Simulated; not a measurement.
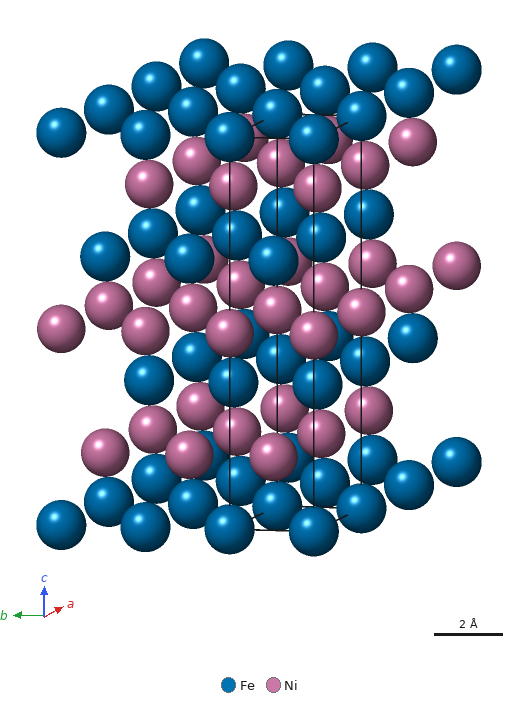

Figure 1. The structure as given in the input (spheres-only view of the cell 3 times as large as that of the calculation, set on its symmetry axes, repeated 3 × 3 × 1, seen at an oblique angle).

FeNi: single-point calculation (part 1 of 2)

The run: single-point calculation of FeNi (R-3m, 2 atoms in the cell). Method and program: DFT, r2SCAN, PAW with the program's default frozen-core files, scalar-relativistic, spin-polarised.

The structure derives from a Materials Project entry. It belongs to a series of runs on one base structure; here: free moments from the typed start, PAW files. Figures and captions count atoms from 1; the log counts them from 0 in places.

### Input
```yaml
crystal:
  lattice:
    - [1.2579322376, 0.726267516, 4.1316480627]
    - [-1.2579322376, 0.726267516, 4.1316480627]
    - [0.0, -1.452535032, 4.1316480627]
  atoms:
    - { symbol: Fe, position: [0.0, 0.0, 0.0], spin: 3.0 }
    - { symbol: Ni, position: [0.5, 0.5, 0.5], spin: 1.5 }
magnetization:
  spin_polarized: true
kpoints:
  mp_grid: { grid: [15, 15, 15] }
scf:
  occupations: { method: fermi_dirac, width: 0.05 }
  lower_state_search: "off"
hamiltonian:
  xc: r2scan
  pseudopotentials: { kind: paw }
output:
  forces: true
  stress: true
  eigenvalues: true
  populations: true
  dos: { projected: true, de: 0.1, e_range: [-8, 5] }
  write_density: true
  write_potential: true
  elf: true
  volumetric_format: npy
```

Hardware: 1 thread of Arm Neoverse V2, 24 GiB of memory available, shared host.

Command:
```bash
dft run input.yaml --threads 1 --pin off --max-ram 3072MiB --backend cpu --events-out ev --progress --plain --runs-dir out
```

### The program's output
```
basis.fft_grid_basis auto: the FFT boxes are laid along the combinations [[1, -1, 0], [0, 1, 0], [0, -1, 1]] of the cell's own vectors, 2.516, 4.380 and 2.516 Å long. The dense box has 20×32×20 points. Along the cell's own vectors, as sized, it would have 32×32×32, 2.56 times as many. Of the 12 symmetry operations that the crystal satisfies within crystal.symmetry.tolerance (time reversal apart; of a slab, those that keep its plane) the dense box along the cell's own vectors carries 12, and the one as laid loses 8 of those. basis.fft_grid_basis: typed keeps the cell's own vectors: state it where this run's energies or levels are differenced outside the engine with another run's, or held beside a run that keeps those vectors. Those combinations have planes normal to reciprocal vector 3, as the cell's own vectors have. Each planar average written beside output.write_density, output.write_potential has a row for each plane of the box: 20. The volumetric files lie along those combinations, not along the cell's own vectors: a cube or XSF file states them, and fields.json those of NumPy files.
Engine: dft, aarch64-unknown-linux-gnu
Pseudopotentials: kind: paw
Pseudopotential: Fe, paw, valence charge 16, recommended cutoff 500 eV (meta_gga), Fe.paw
Pseudopotential: Ni, paw, valence charge 18, recommended cutoff 500 eV (meta_gga), Ni.paw
Functional definition: r2SCAN
  parameter k0 = 0.174
  parameter k1 = 0.065
  parameter a1 = 4.9479
  exchange = r2scan_x(k0 = k0, k1 = k1, a1 = a1)
  correlation = r2scan_c
Crystal: 2 atoms, lattice volume = 22.648 Å³
Basis set: ecut = 500 eV, 555 PW (Γ), FFT grids on a1−a2, a2, −a2+a3, exchange–correlation on 80×128×80 points (64 copies of the dense FFT grid, shifted against one another)
Bands: 24, of which v1, the nominal top of the filled ones, is band 17 counted from 1 (16 counted from 0)
Symmetry: 12 space group operations
Space group: R-3m (ITA 166), of the structure as read, at distance tolerance 2.8e-5 Å
Magnetic group: BNS 166.97 (UNI 1327), of the structure as read, at distance tolerance 2.8e-5 Å
k-points: 344 of 3375
Non-local potential: Fe, projectors of the file, l = 0: 3, l = 1: 2, l = 2: 3, l = 3: 1
Non-local potential: Ni, projectors of the file, l = 0: 3, l = 1: 2, l = 2: 3, l = 3: 1
PAW form: soft (Blöchl's): semilocal exchange-correlation on the pseudo side does not see the compensation charge
PAW frozen core: Fe, regenerated for the run's functional (the file was generated under x = pbe(κ = 0.804, μ = 0.2195149727645171), c = pbe(β = 0.06672455060314922))
PAW frozen core: Ni, regenerated for the run's functional (the file was generated under x = pbe(κ = 0.804, μ = 0.2195149727645171), c = pbe(β = 0.06672455060314922))
PAW one-centre angular grid: Fe, 590 points (default); XC on 160 Gauss nodes
PAW one-centre angular grid: Ni, 590 points (default); XC on 160 Gauss nodes
Initial density: superposition of atomic densities (chi_scale 0.1, normalization cell)
Starting moments: Σ|m| = 4.5 μB on 2 of 2 sites
Initial wavefunctions: pseudopotential atomic-orbital guess
Functional: x = r2scan, c = r2scan; τ floored in thin density (d = 2e-4 eV/Å³)
SCF iter   1: F=-10329.163658 eV  HF=-10330.507173 eV  |F-HF|=1.34e0  |Δ(HF+E_count)|=         —  Δρ=1.13e-1 (↑3.27e-2 ↓1.13e-1)  dr2=2.41e0  dr2_τ=3.47e-2  dr2_m=8.17e-1  M=3.613 μB ∫|m|=3.723 μB  β_m=0.30  ethr=3.10e-3  ⟨swp⟩=5.0  Hψ=66105  notcnv=0
preconditioner: auto → none  [metal: Δε(μ)=0.002 eV  Ē_g=11.351 eV  σ=0.050 eV  W_gap=0.01  n_scr=2 (ndim 8)  ℏωp=33.1 eV  f_vac=0.000  D(μ)=2.32/eV (n_scr^D=28)  sad-step TF]
SCF iter   2: F=-10329.319420 eV  HF=-10330.903683 eV  |F-HF|=1.58e0  |Δ(HF+E_count)|=   3.97e-1  Δρ=5.11e-2 (↑4.46e-2 ↓5.11e-2)  dr2=1.71e0  dr2_τ=5.04e-3  dr2_m=5.79e-2  M=3.655 μB ∫|m|=3.821 μB  β_m=0.30  ethr=3.10e-3  ⟨swp⟩=3.9  Hψ=36590  notcnv=0  defer=1029  κ⁻¹=1.0e0(r=1)
SCF iter   3: F=-10330.888471 eV  HF=-10330.952251 eV  |F-HF|=6.38e-2  |Δ(HF+E_count)|=   4.86e-2  Δρ=5.55e-2 (↑1.72e-2 ↓5.55e-2)  dr2=3.52e-1  dr2_τ=3.05e-3  dr2_m=2.59e-1  M=3.585 μB ∫|m|=3.800 μB  β_m=0.30  ethr=3.10e-3  ⟨swp⟩=2.8  Hψ=23454  notcnv=0  defer=1029  κ⁻¹=3.5e-3(r=2)
SCF iter   4: F=-10330.999043 eV  HF=-10331.048887 eV  |F-HF|=4.98e-2  |Δ(HF+E_count)|=   9.66e-2  Δρ=4.14e-2 (↑1.27e-2 ↓4.14e-2)  dr2=2.16e-1  dr2_τ=1.50e-3  dr2_m=1.44e-1  M=3.564 μB ∫|m|=3.823 μB  β_m=0.30  ethr=1.03e-3  ⟨swp⟩=2.0  Hψ=27989  notcnv=0  defer=1004  κ⁻¹=2.3e-4(r=3)
SCF iter   5: F=-10331.160374 eV  HF=-10331.098562 eV  |F-HF|=6.18e-2  |Δ(HF+E_count)|=   4.97e-2  Δρ=1.64e-2 (↑1.43e-2 ↓1.64e-2)  dr2=3.37e-3  dr2_τ=4.14e-4  dr2_m=4.80e-2  M=3.556 μB ∫|m|=3.858 μB  β_m=0.30  ethr=6.34e-4  ⟨swp⟩=2.1  Hψ=21879  notcnv=0  defer=1004  κ⁻¹=3.8e-5(r=4)
SCF iter   6: F=-10331.169141 eV  HF=-10331.131899 eV  |F-HF|=3.72e-2  |Δ(HF+E_count)|=   3.33e-2  Δρ=1.18e-2 (↑1.18e-2 ↓1.09e-2)  dr2=6.21e-4  dr2_τ=2.27e-4  dr2_m=2.65e-2  M=3.546 μB ∫|m|=3.879 μB  β_m=0.30  ethr=9.93e-6  ⟨swp⟩=2.4  Hψ=34158  notcnv=0  defer=1004  κ⁻¹=2.5e-6(r=5)
SCF iter   7: F=-10331.171567 eV  HF=-10331.151739 eV  |F-HF|=1.98e-2  |Δ(HF+E_count)|=   1.98e-2  Δρ=1.01e-2 (↑1.01e-2 ↓7.05e-3)  dr2=3.32e-3  dr2_τ=1.38e-4  dr2_m=1.49e-2  M=3.540 μB ∫|m|=3.899 μB  β_m=1.20  ethr=1.83e-6  ⟨swp⟩=2.0  Hψ=31930  notcnv=0  defer=1004
Mixer restart at iter 7: flushing history
spin-set hold released at iteration 7 (site moments contracting): the magnetisation degrees of freedom join the quasi-Newton model from the next iteration; the mixer history was flushed
SCF iter   8: F=-10331.131542 eV  HF=-10331.167018 eV  |F-HF|=3.55e-2  |Δ(HF+E_count)|=   1.53e-2  Δρ=1.18e-2 (↑3.66e-3 ↓1.18e-2)  dr2=5.40e-2  dr2_τ=1.64e-4  dr2_m=4.39e-3  M=3.509 μB ∫|m|=3.950 μB  β_m=1.20  ethr=1.83e-6  ⟨swp⟩=2.8  Hψ=37308  notcnv=0  defer=1005  κ⁻¹=1.0e0(r=1)
SCF iter   9: F=-10331.168001 eV  HF=-10331.164861 eV  |F-HF|=3.14e-3  |Δ(HF+E_count)|=   2.16e-3  Δρ=7.73e-3 (↑2.13e-3 ↓7.73e-3)  dr2=1.49e-2  dr2_τ=4.37e-5  dr2_m=3.08e-3  M=3.516 μB ∫|m|=3.966 μB  β_m=1.20  ethr=1.83e-6  ⟨swp⟩=2.0  Hψ=36603  notcnv=0  defer=1021  κ⁻¹=5.4e-2(r=2)
SCF iter  10: F=-10331.181074 eV  HF=-10331.171678 eV  |F-HF|=9.40e-3  |Δ(HF+E_count)|=   6.82e-3  Δρ=1.22e-3 (↑1.22e-3 ↓9.14e-4)  dr2=5.42e-4  dr2_τ=2.87e-6  dr2_m=4.48e-5  M=3.513 μB ∫|m|=3.971 μB  β_m=1.20  ethr=1.83e-6  ⟨swp⟩=2.0  Hψ=30948  notcnv=0  defer=1020  κ⁻¹=2.4e-3(r=3)
SCF iter  11: F=-10331.181925 eV  HF=-10331.176512 eV  |F-HF|=5.41e-3  |Δ(HF+E_count)|=   4.83e-3  Δρ=7.44e-4 (↑7.44e-4 ↓5.51e-4)  dr2=4.25e-5  dr2_τ=1.04e-6  dr2_m=5.67e-5  M=3.515 μB ∫|m|=3.976 μB  β_m=1.20  ethr=1.59e-6  ⟨swp⟩=2.3  Hψ=27440  notcnv=0  defer=1020  κ⁻¹=2.7e-5(r=4)
SCF iter  12: F=-10331.182300 eV  HF=-10331.181122 eV  |F-HF|=1.18e-3  |Δ(HF+E_count)|=   4.61e-3  Δρ=5.92e-4 (↑3.36e-4 ↓5.92e-4)  dr2=7.52e-5  dr2_τ=3.36e-7  dr2_m=3.36e-5  M=3.521 μB ∫|m|=3.982 μB  β_m=1.20  ethr=1.25e-7  ⟨swp⟩=2.1  Hψ=27599  notcnv=0  defer=1020  κ⁻¹=1.8e-5(r=5)
SCF iter  13: F=-10331.182448 eV  HF=-10331.182361 eV  |F-HF|=8.70e-5  |Δ(HF+E_count)|=   1.24e-3  Δρ=3.54e-4 (↑1.21e-4 ↓3.54e-4)  dr2=5.40e-5  dr2_τ=1.02e-7  dr2_m=3.59e-6  M=3.527 μB ∫|m|=3.988 μB  β_m=1.20  ethr=1.25e-7  ⟨swp⟩=2.2  Hψ=28237  notcnv=0  defer=1020  κ⁻¹=4.4e-6(r=6)
SCF iter  14: F=-10331.182476 eV  HF=-10331.182461 eV  |F-HF|=1.53e-5  |Δ(HF+E_count)|=   1.00e-4  Δρ=2.52e-4 (↑3.66e-5 ↓2.52e-4)  dr2=1.75e-5  dr2_τ=4.24e-8  dr2_m=2.82e-6  M=3.526 μB ∫|m|=3.987 μB  β_m=1.20  ethr=1.25e-7  ⟨swp⟩=2.0  Hψ=17038  notcnv=0  defer=1020  κ⁻¹=1.5e-6(r=7)
SCF iter  15: F=-10331.182484 eV  HF=-10331.182476 eV  |F-HF|=7.61e-6  |Δ(HF+E_count)|=   1.51e-5  Δρ=1.69e-4 (↑3.38e-5 ↓1.69e-4)  dr2=7.99e-6  dr2_τ=2.21e-8  dr2_m=1.22e-6  M=3.526 μB ∫|m|=3.987 μB  β_m=1.20  ethr=5.14e-8  ⟨swp⟩=1.0  Hψ=15484  notcnv=0  defer=1020  κ⁻¹=3.2e-7(r=8)
SCF iter  16: F=-10331.182490 eV  HF=-10331.182485 eV  |F-HF|=4.89e-6  |Δ(HF+E_count)|=   8.56e-6  Δρ=4.00e-5 (↑1.91e-5 ↓4.00e-5)  dr2=1.37e-7  dr2_τ=9.58e-10  dr2_m=1.63e-7  M=3.525 μB ∫|m|=3.986 μB  β_m=1.20  ethr=2.35e-8  ⟨swp⟩=2.7  Hψ=24530  notcnv=0  defer=1020  κ⁻¹=5.2e-8(r=8)
SCF iter  17: F=-10331.182490 eV  HF=-10331.182488 eV  |F-HF|=1.65e-6  |Δ(HF+E_count)|=   3.57e-6  Δρ=3.93e-5 (↑9.92e-6 ↓3.93e-5)  dr2=2.28e-7  dr2_τ=8.83e-10  dr2_m=1.10e-7  M=3.525 μB ∫|m|=3.986 μB  β_m=1.20  ethr=2.94e-10  ⟨swp⟩=13.3  Hψ=125288  notcnv=0  κ⁻¹=5.2e-8(r=8)
SCF iter  18: F=-10331.182490 eV  HF=-10331.182490 eV  |F-HF|=4.39e-7  |Δ(HF+E_count)|=   1.49e-6  Δρ=2.55e-5 (↑5.93e-6 ↓2.55e-5)  dr2=1.04e-7  dr2_τ=3.38e-10  dr2_m=4.60e-8  M=3.525 μB ∫|m|=3.986 μB  β_m=1.20  ethr=4.04e-10  ⟨swp⟩=2.0  Hψ=27189  notcnv=0  κ⁻¹=6.4e-7(r=8)
SCF iter  19: F=-10331.182490 eV  HF=-10331.182490 eV  |F-HF|=4.25e-8  |Δ(HF+E_count)|=   5.47e-7  Δρ=4.92e-6 (↑3.23e-6 ↓4.92e-6)  dr2=3.82e-9  dr2_τ=3.48e-11  dr2_m=1.81e-9  M=3.525 μB ∫|m|=3.986 μB  ethr=2.94e-10  ⟨swp⟩=9.6  Hψ=120170  notcnv=0
SCF 1 converged in 19 iterations: F = -10331.182490 eV  dr2 = 3.82e-9
  greatest PAW one-centre occupation: 1.005 electrons in one spin orbital (limit 2), on the Fe atom at site 0 (counted from 0), in its partial waves of l = 1
```

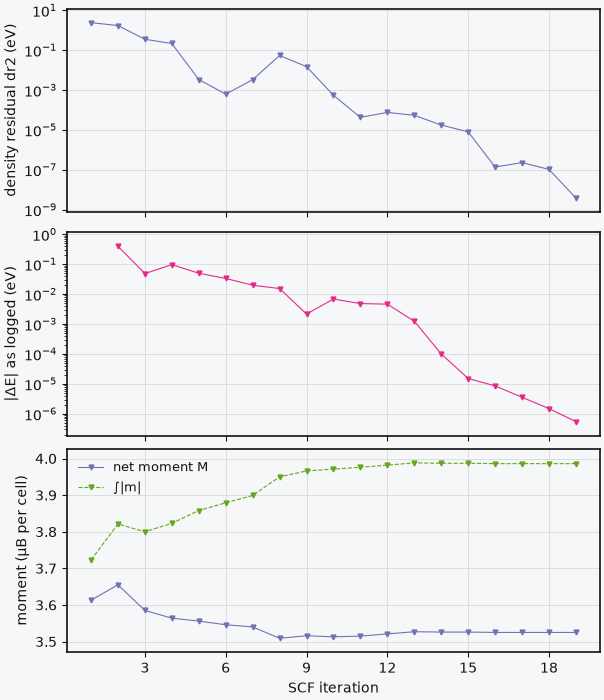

Figure 2. Convergence of the self-consistent field: density residual dr2, size of the energy change and magnetic moment against the SCF iteration. The residual falls unevenly and jumps up by a factor of two or more 2 times on the way down. The net moment goes from 3.6 to 3.5 μB per cell.

Timing: the run behind this (2 atoms in its input) took 1.7 min (wall time) on one thread of Arm Neoverse V2. The machine was shared, so the time is rough. The program was a development build.
